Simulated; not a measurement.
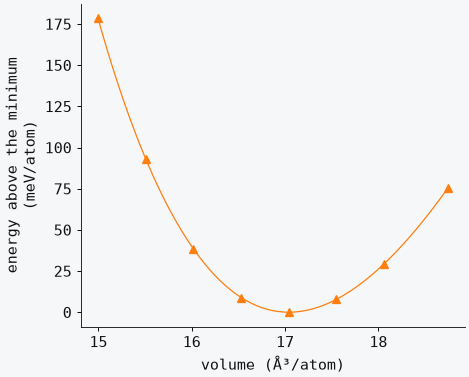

The figure shows the energy above the minimum against volume for Au, space group Im-3m (No. 229).

The given structure:
```yaml
crystal:
  lattice:
    - [-1.62107, 1.62107, 1.62107]
    - [1.62107, -1.62107, 1.62107]
    - [1.62107, 1.62107, -1.62107]
  atoms:
    - { symbol: Au, position: [0.00000, 0.00000, 0.00000] }
```

Method: third-order Birch-Murnaghan fit to density functional energies at scaled volumes of the given relaxed cell, shape and atoms relaxed at each volume (as far as symmetry leaves them free); energies count from the fitted minimum; plane waves with PAW datasets, Γ-centred k mesh. Level: PBEsol, no spin polarisation.

wave cutoff 420 eV; k mesh 18×18×18; occupations Gaussian; smearing width 0.1 eV.

From this curve and the settings, what does the calculation give for the pressure at the same points?

The pressure falls from 32.14 GPa at volume 14.995 Å³/atom to −12.57 GPa at 18.744 Å³/atom, and changes sign near 17.04 Å³/atom.

```tsv
volume (Å³/atom)	pressure (GPa)
14.995	32.14
15.506	21.59
16.018	12.93
16.529	5.82
17.040	0.00
17.551	-4.76
18.062	-8.61
18.744	-12.57
```

Wall-clock times, where recorded: PBEsol single point (7 runs), 1.8 to 1.9 s each on one thread of Arm Neoverse V2; PBEsol cell relaxation, 3.7 s on one thread of AMD EPYC 9R45 (Zen 5). The times give a sense of scale, and aren't a controlled comparison. The hosts were shared, and the program was a development build.
